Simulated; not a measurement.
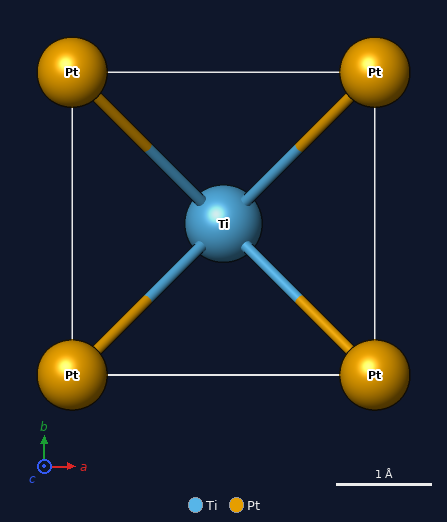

Crystalline TiPt (a generated structure, set up in Pm-3m) (coarse preliminary run), before the relaxation. Style: ball-and-stick. Shown: the cell of the calculation, along the c axis.

Case: Sc → Ti on all its sites, cell and atoms relaxed.

These are results of DFT PBEsol, scalar-relativistic, plane waves, PAW, not measurements.

The input:
```yaml
crystal:
  lattice:
    - [3.1867973057, 0.0, 0.0]
    - [0.0, 3.1867973057, 0.0]
    - [0.0, 0.0, 3.1867973057]
  atoms:
    - { symbol: Ti, position: [0.5, 0.5, 0.5] }
    - { symbol: Pt, position: [0.0, 0.0, 0.0] }
basis:
  ecutwfc: 420
kpoints:
  mp_grid: { grid: [6, 6, 6] }
hamiltonian:
  xc: pbesol
scf:
  occupations: { method: gaussian, width: 0.1 }
output:
  forces: true
  stress: true
  eigenvalues: true
relax:
  adjacent_minimum: "off"
  f_tol: 0.05
  max_steps: 60
  cell: { stress_tol: 0.5 }
```

Launched with:
```bash
dft run input.yaml --threads 1 --pin off --max-ram 2560MiB --backend cpu --events-out ev --progress --plain --runs-dir out
```

Question: Where does the relaxation end?

Answer: Over 2 accepted moves (4 points after the start) the energy falls by 21.0 meV per atom. All forces vanish by symmetry, so only the cell relaxes. Pressure: −8.63 GPa at the start and 0.12 GPa at the end. The line search rejected the trial step at point 1 of the run. At 1 point the geometry stayed and the basis and grid were re-selected for the new cell (energy shift of 0.2 meV per atom at most each time). The atoms keep their places relative to the cell (all moves are under 0.005 Å). Cell: a = b = c 3.187 → 3.136 Å (−1.6 %). Volume −4.7 %. Among the contacts that change: Ti1–Ti1 3.187 → 3.136 Å, Ti1–Pt2 2.760 → 2.716 Å. The space group stays Pm-3m (No. 221).

The end point in the same view:

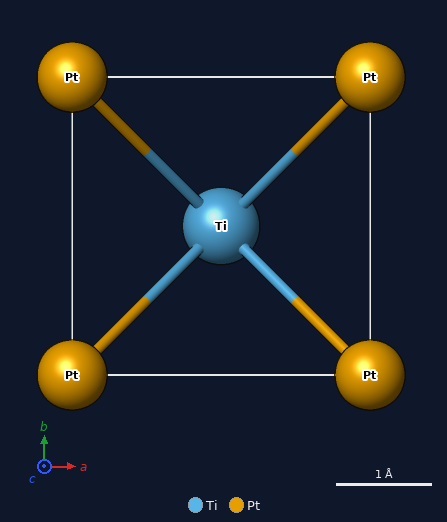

Cost: the PBEsol cell relaxation behind this (2 atoms in its input) took 5.5 s of wall time on one thread of Arm Neoverse V1, with a peak memory of 0.3 GiB. The host was shared, so the time is rough. The program was a development build.
